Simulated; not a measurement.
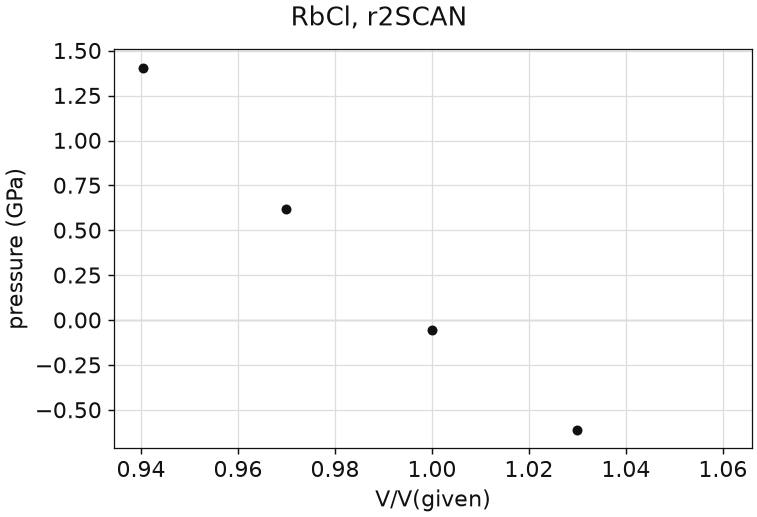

Plotted: pressure against V/V(given) for RbCl, space group Pm-3m (No. 221).

Cell as given: a = 3.936 Å, b = 3.936 Å, c = 3.936 Å, α = 90.00°, β = 90.00°, γ = 90.00°; 2 atoms.

Method: periodic Kohn-Sham DFT of a crystal at fixed atoms, scaled to the stated factor times the given cell; pressure positive in compression. Level: r2SCAN.

- method: frozen-core PAW
- relativity: scalar
- k mesh: 6×6×6
- occupations: Fermi–Dirac
- smearing width: 0.03 eV
- wave cutoff: 500 eV
- PAW set: soft_2

V(given) is 30.49 Å³/atom.

The point at V/V(given) 1.060 is left out of the plot. What does the calculation give there?

| V/V(given) | pressure (GPa) |
| --- | --- |
| 1.060 | −1.075 |

Note: PAW files made with PBE.

Time and hardware: 5 timed runs behind this (inputs of 2 atoms) took 3.9 to 13 s of wall time each (median 4.4 s), on one thread of Arm Neoverse V2. The hosts were shared with other jobs. The program was a development build.
